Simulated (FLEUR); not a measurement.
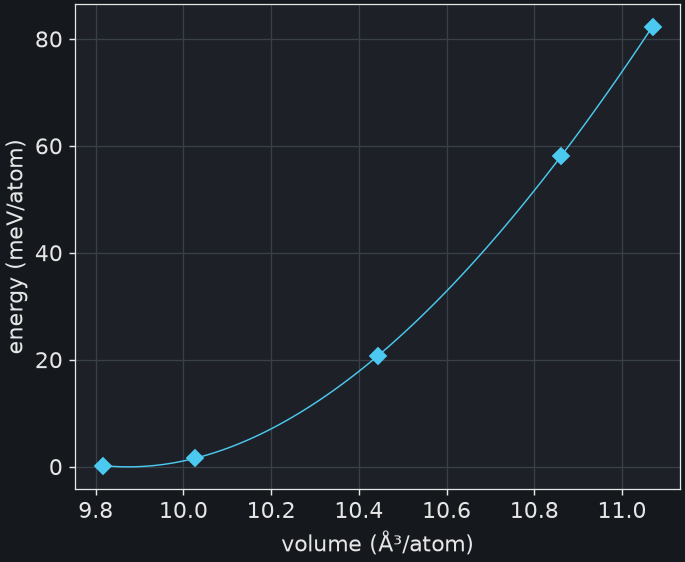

The figure shows the energy against volume for NiO₂, space group P-3m1 (No. 164).

Structure:
```
CELL_PARAMETERS angstrom
2.79878 0.00000 0.00000
-1.39939 2.42382 0.00000
0.00000 0.00000 4.61827
ATOMIC_POSITIONS crystal
Ni 0.00000 0.00000 0.50000
O 0.33333 0.66667 0.29396
O 0.66667 0.33333 0.70604
```

Method: all-electron LAPW DFT, collinear spins; energies at scaled volumes of the given cell, shape and fractions fixed, counted from the fit's minimum, third-order Birch-Murnaghan fit (FLEUR MaX-R8.1 (later development tree)). Level: LDA, collinear spin.

| setting | value |
| --- | --- |
| k mesh | 11×11×6 |
| occupations | Fermi–Dirac |
| smearing width | 0.05 eV |
| potentials | all electron |
| program settings | basis FLAPW, kmax 5.44 1/bohr |

The numbers behind the figure:

| volume (Å³/atom) | energy (meV/atom) |
| --- | --- |
| 9.82 | 0.23 |
| 10.03 | 1.61 |
| 10.44 | 20.71 |
| 10.86 | 58.11 |
| 11.07 | 82.35 |

Caveats: shape and atomic fractions are frozen while scaling, which makes layered, chain and framework solids too stiff.
